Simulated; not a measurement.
# SnO2 (Cassiterite) (P4_2/mnm): a series of runs

One crystal, SnO2 (Cassiterite), is run at these levels: revPBE, r2SCAN+rVV10; tasks: band structure, single point, equation of state.

Program: an electronic-structure code. These are calculated values, not measurements. Logs are shortened: lines on timing, memory, paths and dates and some standing lists are left out, and cuts for length are marked.

**Measured values to compare with.**

From “Shallow Valence Band of Rutile GeO2 and P-type Doping”, 2020, arxiv:2011.08928, for a bulk crystal of SnO2 at 4.5 K: band gap 3.56 eV (direct).

The results are compared with them further down.

### Step 1. Starting point

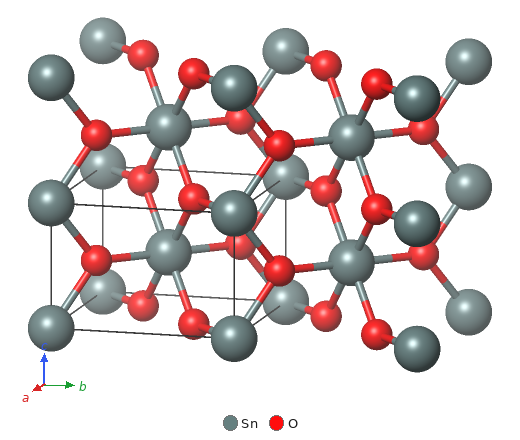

The structure, seen slightly off an axis (tin teal, oxygen red).

### Step 2. Band structure, revPBE

input.yaml

```yaml
crystal:
  lattice:
    - [4.738, 0.0, 0.0]
    - [0.0, 4.738, 0.0]
    - [0.0, 0.0, 3.1865]
  atoms:
    - { symbol: Sn, position: [0.5, 0.5, 0.5] }
    - { symbol: Sn, position: [0.0, 0.0, 0.0] }
    - { symbol: O, position: [0.8071, 0.1929, 0.5] }
    - { symbol: O, position: [0.6929, 0.6929, 0.0] }
    - { symbol: O, position: [0.1929, 0.8071, 0.5] }
    - { symbol: O, position: [0.3071, 0.3071, 0.0] }
hamiltonian:
  xc: revpbe
  pseudopotentials: { kind: paw }
kpoints:
  mp_grid: { grid: [6, 6, 8] }
  band_path:
    path:
      - [[0.0, 0.0, 0.0], [0.0, 0.5, 0.0], [0.5, 0.5, 0.0], [0.0, 0.0, 0.0], [0.0, 0.0, 0.5], [0.0, 0.5, 0.5], [0.5, 0.5, 0.5], [0.0, 0.0, 0.5]]
      - [[0.0, 0.5, 0.0], [0.0, 0.5, 0.5]]
      - [[0.5, 0.5, 0.0], [0.5, 0.5, 0.5]]
    npoints: 14
scf:
  occupations: { method: fermi_dirac, width: 0.05 }
  n_extra_bands: 15
output:
  forces: true
  stress: true
  eigenvalues: true
  fatbands: false
```

Potentials or basis: built-in PAW.

The run is started by

```sh
dft run input.yaml --threads 2 --pin off --max-ram 5120MiB --backend cpu --events-out ev --progress --plain --runs-dir out
```

Standard output:

```text
Warning: RAYON_NUM_THREADS=2 ignored (pool sized by the plan → 2); use --threads N
scf.n_extra_bands = 15 over 26 filled bands (N_el = 52.0): the run solves 41 bands
Engine: dft, x86_64-unknown-linux-gnu
Pseudopotentials: kind: paw
Pseudopotential: Sn, paw, valence charge 14, recommended cutoff 420 eV (normal), Sn.paw
Pseudopotential: O, paw, valence charge 6, recommended cutoff 420 eV (normal), O.paw
Functional definition: revPBE
  parameter kappa = 1.245
  parameter beta = 0.06672455060314922
  exchange = pbe_x(kappa = kappa, mu = beta*pi^2/3)
  correlation = pbe_c(beta = beta)
Crystal: 6 atoms, lattice volume = 71.533 Å³
Basis set: ecut = 420 eV, 1411 PW (Γ), exchange–correlation on 64×64×48 points (8 copies of the dense FFT grid, shifted against one another)
Bands: 41, of which v1, the nominal top of the filled ones, is band 26 counted from 1 (25 counted from 0)
Symmetry: 16 space group operations
Space group: P42/mnm (ITA 136), of the structure as read, at distance tolerance 4.2e-5 Å
k-points: 50 of 288
Non-local potential: Sn, projectors of the file, l = 0: 2, l = 1: 2, l = 2: 2, l = 3: 2
Non-local potential: O, projectors of the file, l = 0: 2, l = 1: 2, l = 2: 1
PAW form: soft (Blöchl's): semilocal exchange-correlation on the pseudo side does not see the compensation charge
PAW frozen core: Sn, regenerated for the run's functional, and the local potential with it (the file was generated under x = pbe(κ = 0.804, μ = 0.2195149727645171), c = pbe(β = 0.06672455060314922))
PAW frozen core: O, regenerated for the run's functional, and the local potential with it (the file was generated under x = pbe(κ = 0.804, μ = 0.2195149727645171), c = pbe(β = 0.06672455060314922))
PAW one-centre angular grid: Sn, 590 points (default); XC on 64 Gauss nodes
PAW one-centre angular grid: O, 110 points (default); XC on 64 Gauss nodes
Initial density: superposition of atomic densities (neutral atoms: chi_scale 0, normalization atom), corrected by the library's trained network
Initial wavefunctions: pseudopotential atomic-orbital guess
Functional: x = revpbe(κ = 1.245, μ = 0.2195149727645171), c = pbe(β = 0.06672455060314922)
SCF iter   1: F=—  HF=-14334.900169 eV  |F-HF|=—  |Δ(HF+E_count)|=         —  Δρ=3.19e-3  dr2=5.03e-3  ethr=1.77e-3  ⟨swp⟩=5.6  Hψ=8946  notcnv=0  defer=183
preconditioner: auto → Resta (q_TF=auto, 2.587 Å⁻¹)  ε∞=2.8  [insulator: Δε(μ)=1.366 eV  Ē_g=23.711 eV  σ=0.050 eV  W_gap=1.00  n_scr=18 (ndim 8)  ℏωp=31.7 eV  f_vac=0.027  D(μ)=0.00/eV (n_scr^D=0)  ε∞_Penn≈2.8]
SCF iter   2: F=—  HF=-14334.900691 eV  |F-HF|=—  |Δ(HF+E_count)|=   5.22e-4  Δρ=1.46e-3  dr2=6.65e-4  ethr=9.67e-6  ⟨swp⟩=2.1  Hψ=3602  notcnv=0  defer=290
SCF iter   3: F=—  HF=-14334.901004 eV  |F-HF|=—  |Δ(HF+E_count)|=   3.13e-4  Δρ=4.53e-4  dr2=1.19e-4  ethr=1.28e-6  ⟨swp⟩=2.7  Hψ=2714  notcnv=0  defer=290
SCF iter   4: F=—  HF=-14334.901050 eV  |F-HF|=—  |Δ(HF+E_count)|=   4.60e-5  Δρ=1.09e-4  dr2=6.22e-6  ethr=2.29e-7  ⟨swp⟩=2.0  Hψ=2106  notcnv=0  defer=290
SCF iter   5: F=—  HF=-14334.900990 eV  |F-HF|=—  |Δ(HF+E_count)|=   6.00e-5  Δρ=3.49e-5  dr2=8.84e-7  ethr=1.20e-8  ⟨swp⟩=2.0  Hψ=2194  notcnv=0  defer=290
SCF iter   6: F=-14334.900992 eV  HF=-14334.900992 eV  |F-HF|=1.70e-8  |Δ(HF+E_count)|=   1.95e-6  Δρ=5.53e-6  dr2=1.51e-8  ethr=1.92e-10  ⟨swp⟩=10.7  Hψ=12635  notcnv=0
SCF 1 converged in 6 iterations: F = -14334.900992 eV  dr2 = 1.51e-8
NSCF: frozen V_eff on 129 k-points
SCF converged after 6 iterations
Free energy (F): -14334.900992 eV
Harris-Foulkes:  -14334.900992 eV  (|F-HF|=1.70e-8)
Internal energy: -14334.900992 eV  (E = F + TS)
E sigma→0 (E₀):  -14334.900992 eV
Entropy (-TS):   -0.000000 eV (-0.000 meV/atom)
Fermi energy:    10.317041 eV
--- Per-component energies (eV) ---
  E_band       = -109.738577
  E_kinetic    = 1086.401354
  E_local      = -2860.121086  (includes V_loc(G=0)·N_el)
  E_nonlocal   = 131.411560
  E_hartree    = 1493.530378
  E_xc         = -1057.005615
  E_vxc        = -563.733071  (∫ρ·V_xc dr)
  E_paw        = -8946.251893  (= ΣΔE_a)
  E_vpaw       = -890.763170  (= ΣTr[D̂ρ^β])
  E_aug_tail   = 0.009946  (compensation charges beyond the density's cutoff)
  E_ewald      = -4182.851779
  E_core_change = -0.023859  (= ΣΔE_core)
  E_smearing   = -0.000000  (= −TS)
  E_closure    = -0.000000  (closes the sum)
  Σ components = -14334.900992   (vs F -14334.900992, Δ=0.00e0)
--- Forces (eV/Å), atoms counted from 1 ---
  atom   1  Sn    -0.00000000    -0.00000000    -0.00000000
  atom   2  Sn     0.00000000    -0.00000000     0.00000000
  atom   3  O     -0.21066254     0.21066254     0.00000000
  atom   4  O      0.21066254     0.21066254    -0.00000000
  atom   5  O      0.21066254    -0.21066254    -0.00000000
  atom   6  O     -0.21066254    -0.21066254     0.00000000
  max |Σ_I F_I| component: 2.78e-17 eV/Å
--- Stress (GPa, compression-positive) ---
       13.166829       0.000000       0.000000
        0.000000      13.166829       0.000000
        0.000000       0.000000      16.269005
  P = ⅓ Tr σ = 14.2009 GPa (142.009 kbar)
--- Band table (eV; the first three rows and the last of 50) ---
  k-point 0: bands = ["-11.5227", "-10.7452", "-10.4599", "-10.4388", "-10.4388", "-10.3543", "-10.3137", "-10.2266", "-10.1895", "-10.1895", "-9.3347", "-7.5296", "-7.5296", "-5.7255", "1.5737", "5.6078", "5.6078", "5.6938", "6.5682", "7.5993", "7.7119", "8.4173", "8.4173", "8.8633", "8.8633", "9.6313", "10.9794", "15.8860", "16.1024", "16.1024", "20.3283", "20.3603", "21.8460", "21.8460", "22.4568", "22.4587", "25.0526", "26.3965", "28.8505", "29.3909", "29.4179"]
  k-point 1: bands = ["-11.4465", "-10.6488", "-10.5956", "-10.5956", "-10.4317", "-10.3695", "-10.3075", "-10.2270", "-10.2101", "-10.2101", "-9.2583", "-7.2761", "-7.2761", "-5.8449", "1.5587", "5.5705", "5.7527", "5.7527", "6.6153", "6.6695", "7.5924", "7.8438", "7.8438", "8.8988", "8.8988", "9.5023", "11.9323", "16.1997", "16.7511", "16.7511", "19.3044", "21.3475", "21.7850", "21.7850", "22.2127", "22.4283", "24.8156", "25.4009", "27.2513", "27.2513", "29.8158"]
  k-point 2: bands = ["-11.2460", "-10.9120", "-10.9120", "-10.4920", "-10.3667", "-10.3562", "-10.2910", "-10.2496", "-10.2496", "-10.2295", "-8.9825", "-6.7232", "-6.7232", "-6.2192", "1.5760", "5.0206", "5.4106", "6.0953", "6.0953", "6.8329", "6.8329", "6.9645", "7.1271", "8.7983", "8.7983", "9.1374", "13.5444", "16.6623", "18.1823", "18.1823", "18.6649", "21.5517", "21.5604", "21.5604", "22.1749", "22.3768", "24.0745", "24.5305", "25.6769", "25.6769", "28.7593"]
  k-point 49: bands = ["-11.2789", "-11.2789", "-10.7709", "-10.7709", "-10.3033", "-10.3033", "-10.2440", "-10.2440", "-10.1934", "-10.1934", "-7.4741", "-7.4741", "-6.0776", "-6.0776", "1.6914", "1.6914", "4.6536", "4.6536", "7.1348", "7.1348", "7.2174", "7.2174", "8.6704", "8.6704", "8.7992", "8.7992", "14.6380", "14.6380", "18.6672", "18.6672", "20.8159", "20.8159", "20.9573", "20.9573", "22.9340", "22.9340", "25.0650", "25.0650", "25.6317", "25.6317", "27.5688"]
```

It took 6.8 s on 2 threads of Intel Xeon Platinum 8488C (Sapphire Rapids), shared host; peak memory 0.56 GiB.

Results:

| Property | Result |
| --- | --- |
| Free energy | -14334.9010 eV |
| Pressure | 14.2 GPa |
| Largest force | 0.298 eV/Å |
| Band gap on the k mesh | 1.35 eV, direct |
| Band gap along the path | 1.35 eV, direct |

Forces on the atoms (eV/Å):
```
Sn   0.000  0.000  0.000
Sn   0.000  0.000  0.000
O   -0.211  0.211  0.000
O    0.211  0.211  0.000
O    0.211 -0.211  0.000
O   -0.211 -0.211  0.000
```

Levels at the corners of the path, in eV from the valence-band top:
| point | band 23 | band 24 | band 25 | band 26 | band 27 | band 28 | band 29 | band 30 |
| --- | --- | --- | --- | --- | --- | --- | --- | --- |
| Γ | -1.21 | -0.77 | -0.77 | 0.00 | 1.35 | 6.25 | 6.47 | 6.47 |
| X | -1.17 | -1.17 | -0.63 | -0.63 | 4.52 | 4.52 | 7.22 | 7.22 |
| M | -1.29 | -1.29 | -0.90 | -0.90 | 4.92 | 4.92 | 7.64 | 7.64 |
| Γ | -1.21 | -0.77 | -0.77 | 0.00 | 1.35 | 6.25 | 6.47 | 6.47 |
| Z | -1.63 | -1.63 | -1.25 | -1.25 | 6.31 | 6.31 | 9.91 | 9.91 |
| R | -1.09 | -1.09 | -0.68 | -0.68 | 6.59 | 6.59 | 8.18 | 8.18 |
| A | -0.96 | -0.96 | -0.83 | -0.83 | 5.01 | 5.01 | 9.04 | 9.04 |
| Z | -1.63 | -1.63 | -1.25 | -1.25 | 6.31 | 6.31 | 9.91 | 9.91 |
| X | -1.17 | -1.17 | -0.63 | -0.63 | 4.52 | 4.52 | 7.22 | 7.22 |
| R | -1.09 | -1.09 | -0.68 | -0.68 | 6.59 | 6.59 | 8.18 | 8.18 |
| M | -1.29 | -1.29 | -0.90 | -0.90 | 4.92 | 4.92 | 7.64 | 7.64 |
| A | -0.96 | -0.96 | -0.83 | -0.83 | 5.01 | 5.01 | 9.04 | 9.04 |

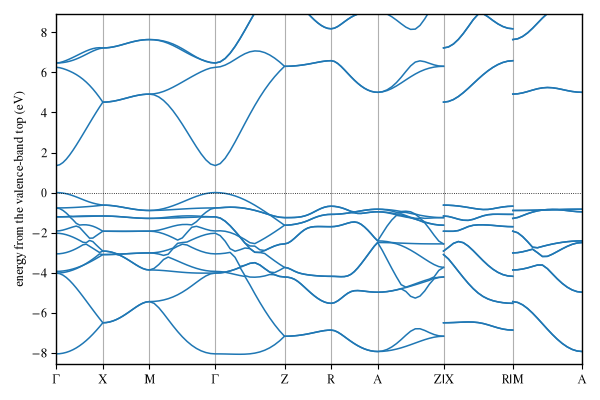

Bands along the path. Deeper bands lie below the picture.

Caveat: the pressure holds a Pulay correction of +0.8 GPa for the finite cutoff; spin-orbit coupling is left out, which moves the levels of the heavy elements.

### Step 3. Single point, r2SCAN+rVV10, 11.21 Å³/atom (volume scaled by 0.94)

input.yaml

```yaml
crystal:
  lattice:
    - [4.6412789831, 0.0, 0.0]
    - [0.0, 4.6412789831, 0.0]
    - [0.0, 0.0, 3.1214511354]
  atoms:
    - { symbol: Sn, position: [0.5, 0.5, 0.5] }
    - { symbol: Sn, position: [0.0, 0.0, 0.0] }
    - { symbol: O, position: [0.8071, 0.1929, 0.5] }
    - { symbol: O, position: [0.6929, 0.6929, 0.0] }
    - { symbol: O, position: [0.1929, 0.8071, 0.5] }
    - { symbol: O, position: [0.3071, 0.3071, 0.0] }
hamiltonian:
  xc: r2scan
  pseudopotentials: { kind: paw }
  dispersion: rvv10
kpoints:
  mp_grid: { grid: [6, 6, 8] }
scf:
  occupations: { method: fermi_dirac, width: 0.05 }
output:
  forces: true
  stress: true
  eigenvalues: true
```

Potentials or basis: built-in PAW.

The run is started by

```sh
dft run input.yaml --threads 2 --pin off --max-ram 5120MiB --backend cpu --events-out ev --progress --plain --runs-dir out
```

Run time: 9.7 s. Hardware: 2 threads of Intel Xeon Platinum 8488C (Sapphire Rapids), shared host; peak memory 0.74 GiB.

The run converged. Its results:

```yaml
Free_energy: -14347.3601 eV
Pressure: 18.3 GPa
Largest_force: 0.539 eV/Å
Band_gap_on_the_k_mesh: 2.71 eV, direct
```

Caveat: spin-orbit coupling is left out, which moves the levels of the heavy elements.

### Step 4. Single point, r2SCAN+rVV10, 11.45 Å³/atom (volume scaled by 0.96)

input.yaml: that of step 3 with these lines changed.

```diff
@@ -2,5 +2,5 @@
   lattice:
-    - [4.6412789831, 0.0, 0.0]
-    - [0.0, 4.6412789831, 0.0]
-    - [0.0, 0.0, 3.1214511354]
+    - [4.6739651233, 0.0, 0.0]
+    - [0.0, 4.6739651233, 0.0]
+    - [0.0, 0.0, 3.1434339099]
   atoms:
```

The run is started by

```sh
dft run input.yaml --threads 2 --pin off --max-ram 5120MiB --backend cpu --events-out ev --progress --plain --runs-dir out
```

It took 8.4 s on 2 threads of Intel Xeon Platinum 8488C (Sapphire Rapids), shared host; peak memory 0.74 GiB.

It converged, with:

```yaml
Free_energy: -14347.4958 eV
Pressure: 12.2 GPa
Largest_force: 0.436 eV/Å
Band_gap_on_the_k_mesh: 2.44 eV, direct
```

Caveat: spin-orbit coupling is left out, which moves the levels of the heavy elements.

### Step 5. Single point, r2SCAN+rVV10, 11.68 Å³/atom (volume scaled by 0.98)

input.yaml: that of step 4 with these lines changed.

```diff
@@ -2,5 +2,5 @@
   lattice:
-    - [4.6739651233, 0.0, 0.0]
-    - [0.0, 4.6739651233, 0.0]
-    - [0.0, 0.0, 3.1434339099]
+    - [4.7062003841, 0.0, 0.0]
+    - [0.0, 4.7062003841, 0.0]
+    - [0.0, 0.0, 3.1651134496]
   atoms:
@@ -24 +24,5 @@
   eigenvalues: true
+  write_density: true
+  write_potential: true
+  elf: true
+  volumetric_format: npy
```

The run is started by

```sh
dft run input.yaml --threads 2 --pin off --max-ram 5120MiB --backend cpu --events-out ev --progress --plain --runs-dir out
```

Run time: 11 s. Hardware: 2 threads of Intel Xeon Platinum 8488C (Sapphire Rapids), shared host; peak memory 0.75 GiB.

It converged, with:

```yaml
Free_energy: -14347.5802 eV
Pressure: 6.8 GPa
Largest_force: 0.340 eV/Å
Band_gap_on_the_k_mesh: 2.18 eV, direct
```

Caveat: spin-orbit coupling is left out, which moves the levels of the heavy elements.

### Step 6. Single point, r2SCAN+rVV10, 11.92 Å³/atom

input.yaml: that of step 5 with these lines changed.

```diff
@@ -2,5 +2,5 @@
   lattice:
-    - [4.7062003841, 0.0, 0.0]
-    - [0.0, 4.7062003841, 0.0]
-    - [0.0, 0.0, 3.1651134496]
+    - [4.738, 0.0, 0.0]
+    - [0.0, 4.738, 0.0]
+    - [0.0, 0.0, 3.1865]
   atoms:
@@ -24,5 +24 @@
   eigenvalues: true
-  write_density: true
-  write_potential: true
-  elf: true
-  volumetric_format: npy
```

Potentials or basis: built-in PAW.

The run is started by

```sh
dft run input.yaml --threads 2 --pin off --max-ram 5120MiB --backend cpu --events-out ev --progress --plain --runs-dir out
```

It took 12 s on 2 threads of Intel Xeon Platinum 8488C (Sapphire Rapids), shared host; peak memory 0.75 GiB.

Results (log left out):

* Free energy: -14347.6186 eV
* Pressure: 1.9 GPa
* Largest force: 0.251 eV/Å
* Band gap on the k mesh: 1.93 eV, direct

Caveat: spin-orbit coupling is left out, which moves the levels of the heavy elements.

### Step 7. Single point, r2SCAN+rVV10, 12.16 Å³/atom (volume scaled by 1.02)

input.yaml: that of step 6 with these lines changed.

```diff
@@ -2,5 +2,5 @@
   lattice:
-    - [4.738, 0.0, 0.0]
-    - [0.0, 4.738, 0.0]
-    - [0.0, 0.0, 3.1865]
+    - [4.7693783979, 0.0, 0.0]
+    - [0.0, 4.7693783979, 0.0]
+    - [0.0, 0.0, 3.207603264]
   atoms:
```

The run is started by

```sh
dft run input.yaml --threads 2 --pin off --max-ram 5120MiB --backend cpu --events-out ev --progress --plain --runs-dir out
```

Wall time 9.6 s (2 threads of Intel Xeon Platinum 8488C (Sapphire Rapids), shared host); peak memory 0.76 GiB.

The run converged. Its results:

```yaml
Free_energy: -14347.6160 eV
Pressure: -2.4 GPa
Largest_force: 0.168 eV/Å
Band_gap_on_the_k_mesh: 1.69 eV, direct
```

Caveat: spin-orbit coupling is left out, which moves the levels of the heavy elements.

### Step 8. Single point, r2SCAN+rVV10, 12.40 Å³/atom (volume scaled by 1.04)

input.yaml: that of step 7 with these lines changed.

```diff
@@ -2,5 +2,5 @@
   lattice:
-    - [4.7693783979, 0.0, 0.0]
-    - [0.0, 4.7693783979, 0.0]
-    - [0.0, 0.0, 3.207603264]
+    - [4.8003492553, 0.0, 0.0]
+    - [0.0, 4.8003492553, 0.0]
+    - [0.0, 0.0, 3.2284324403]
   atoms:
@@ -24 +24,5 @@
   eigenvalues: true
+  write_density: true
+  write_potential: true
+  elf: true
+  volumetric_format: npy
```

The run is started by

```sh
dft run input.yaml --threads 2 --pin off --max-ram 5120MiB --backend cpu --events-out ev --progress --plain --runs-dir out
```

Wall time 11 s (2 threads of Intel Xeon Platinum 8488C (Sapphire Rapids), shared host); peak memory 0.75 GiB.

The run converged. Its results:

```
Free energy            : -14347.5768 eV
Pressure               : -6.3 GPa
Largest force          : 0.091 eV/Å
Band gap on the k mesh : 1.47 eV, direct
```

Caveat: spin-orbit coupling is left out, which moves the levels of the heavy elements.

### Step 9. Single point, r2SCAN+rVV10, 12.64 Å³/atom (volume scaled by 1.06)

input.yaml: that of step 8 with these lines changed.

```diff
@@ -2,5 +2,5 @@
   lattice:
-    - [4.8003492553, 0.0, 0.0]
-    - [0.0, 4.8003492553, 0.0]
-    - [0.0, 0.0, 3.2284324403]
+    - [4.8309255526, 0.0, 0.0]
+    - [0.0, 4.8309255526, 0.0]
+    - [0.0, 0.0, 3.2489962586]
   atoms:
@@ -24,5 +24 @@
   eigenvalues: true
-  write_density: true
-  write_potential: true
-  elf: true
-  volumetric_format: npy
```

Potentials or basis: built-in PAW.

The run is started by

```sh
dft run input.yaml --threads 2 --pin off --max-ram 5120MiB --backend cpu --events-out ev --progress --plain --runs-dir out
```

It took 8.2 s on 2 threads of Intel Xeon Platinum 8488C (Sapphire Rapids), shared host; peak memory 0.75 GiB.

It converged, with:

```yaml
Free_energy: -14347.5049 eV
Pressure: -9.8 GPa
Largest_force: 0.019 eV/Å
Band_gap_on_the_k_mesh: 1.25 eV, direct
```

Caveat: spin-orbit coupling is left out, which moves the levels of the heavy elements.

### Step 10. Equation of state, r2SCAN+rVV10

Potentials or basis: built-in PAW.

No new run: the results of the series are fitted here.

Results:

* Equilibrium volume: 12.02 Å³/atom
* Bulk modulus at fixed shape and positions: 220 GPa
* Pressure derivative of the bulk modulus: 4.7

Energy against volume, from the lowest point:
```tsv
volume (Å³/atom)	energy (meV/atom)
11.207	43.09
11.445	20.47
11.684	6.41
11.922	0.00
12.161	0.44
12.399	6.98
12.637	18.97
```

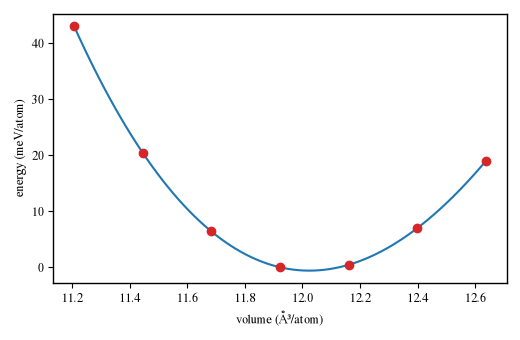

E(V) and its fit.

Caveat: the cell was scaled at fixed shape and fractional positions, which overstates the stiffness of a crystal with free parameters, most of all of layers and chains; the PAW data sets were made with another functional, which shifts forces and pressure a little.

### Step 11. Against experiment

Step 2. Against the measured gap of SnO2, 3.56 eV (direct; 4.5 K; quoted in “Shallow Valence Band of Rutile GeO2 and P-type Doping”, 2020, arxiv:2011.08928), the calculated 1.35 eV is off by -2.21 eV. Spin-orbit coupling on Sn is left out. The value is that of revPBE, without temperature or zero-point motion. Semilocal functionals fall short of measured gaps as a rule.
